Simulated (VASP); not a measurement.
System LiMoO₂ (space group C2/m, No. 12); source of the atomic positions: a cell listed in the Materials Project, as set up for an electronic-structure calculation.

Space group C2/m (No. 12). a = 10.522 Å, b = 3.111 Å, c = 4.996 Å, α = 90.00°, β = 98.93°, γ = 90.00°
```csv
atom,site,symmetry,x,y,z
Mo,4i,m,0.7530,0.0000,0.2165
O,4i,m,0.8594,0.0000,0.6291
O,4i,m,0.6138,0.0000,0.8586
Li,2a,2/m,0.0000,0.0000,0.0000
Li,2d,2/m,0.0000,0.5000,0.5000
```

Describe how the polyhedra about Li are linked (bonds: Li–O below 2.6 Å).

Li(2a): LiO6 octahedron, sharing edges with six neighbours; Li(2d): LiO6 octahedron, sharing edges with six neighbours.

They form layers of edge-sharing octahedra parallel to (100). Their corner atoms also have Mo as close neighbours (those links are not drawn).

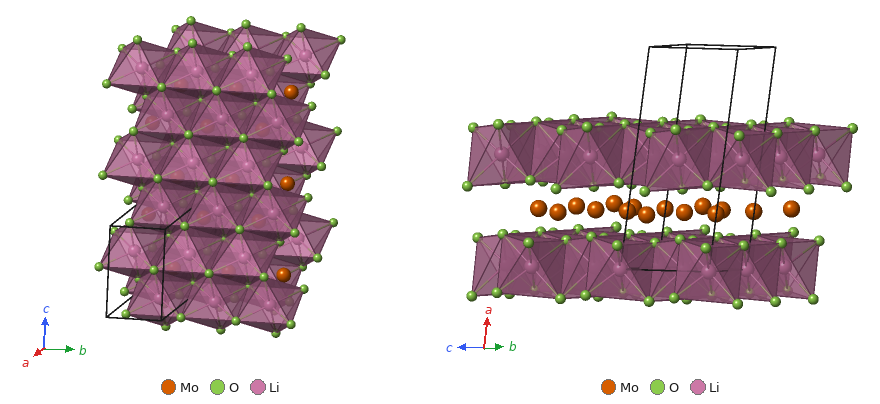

Polyhedra are drawn about Li (bonds: Li–O below 2.6 Å); other atoms are plain spheres. Two views of the same piece.

Run time: the PBE single point behind this (8 atoms in its input) took 7.9 min (wall time) on one MPI rank of Intel Xeon Platinum 8488C (Sapphire Rapids). Command: `mpirun -np 1 vasp_std > vasp.out`. The host was shared with other jobs.
